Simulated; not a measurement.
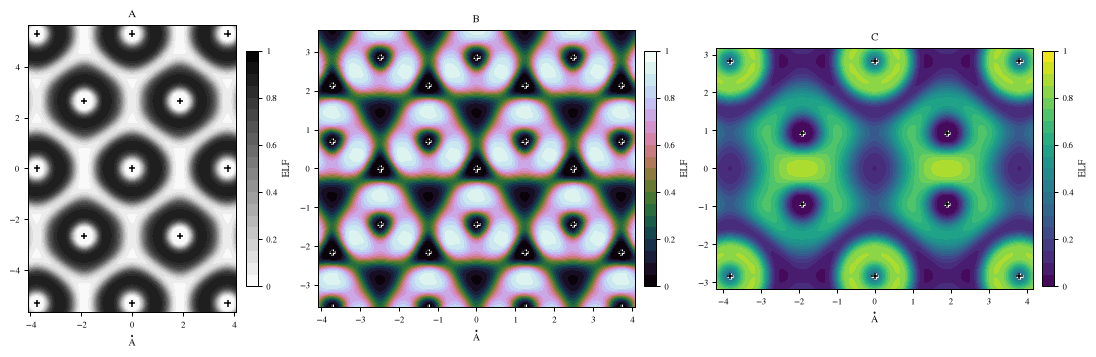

The ELF of 3 systems, each on a plane through atoms (crosses mark nuclei in the plane).

All numbers below come from an electronic-structure code, DFT, PBEsol, PAW with the program's default frozen-core files, scalar-relativistic; relaxation of cell and atoms.

System 1: YB₂, the (110) plane of the conventional cell. Space group P6/mmm; computed without spin polarisation.

```
Y B
1.0
     3.26005    0.00000    0.00000
    -1.63002    2.82328    0.00000
     0.00000    0.00000    3.81176
Y B
1 2
Direct
  0.00000 0.00000 0.00000
  0.33333 0.66667 0.50000
  0.66667 0.33333 0.50000
```

System 2: BN, the (001) plane of the conventional cell. Space group P6₃/mmc; computed pressure about 15 GPa in this cell.

```yaml
crystal:
  lattice:
    - [2.48017, 0.00000, 0.00000]
    - [-1.24009, 2.14789, 0.00000]
    - [0.00000, 0.00000, 5.45774]
  atoms:
    - { symbol: B, position: [0.33333, 0.66667, 0.25000] }
    - { symbol: B, position: [0.66667, 0.33333, 0.75000] }
    - { symbol: N, position: [0.33333, 0.66667, 0.75000] }
    - { symbol: N, position: [0.66667, 0.33333, 0.25000] }
```

System 3: CsBr, the (11̄0) plane of the conventional cell. Space group Pm-3m; computed pressure about 15 GPa in this cell.

```xyz
2
Lattice="3.7558 0.0000 0.0000 0.0000 3.7558 0.0000 0.0000 0.0000 3.7558" Properties=species:S:1:pos:R:3 pbc="T T T"
Cs    0.0000    0.0000    0.0000
Br    1.8779    1.8779    1.8779
```

Q: Which map belongs to which system?

A: Panel A is system 3, CsBr: the plane holds Cs and Br. Cs–Br (3.25 Å): the ELF is about 0.10 at the midpoint; an ionic contact with no shared pair. Panel B is system 2, BN: the plane holds B and N. B–N (1.43 Å): the ELF peaks at about 0.95 between the atoms, as expected for a shared but strongly polarised pair. Panel C is system 1, YB₂: the plane holds Y and B. B–B (1.88 Å): the ELF peaks at about 0.90 between the atoms.

Time and hardware: 3 timed runs behind this (PBEsol relaxation; inputs of 2 to 4 atoms) took 10 to 26 s of wall time each, on one thread of various Arm Neoverse processors. Launch command: `dft run input.yaml --threads 1 --pin off --max-ram 3072MiB --backend cpu --events-out ev --progress --plain --runs-dir out`. The hosts were shared, and the program was a development build.
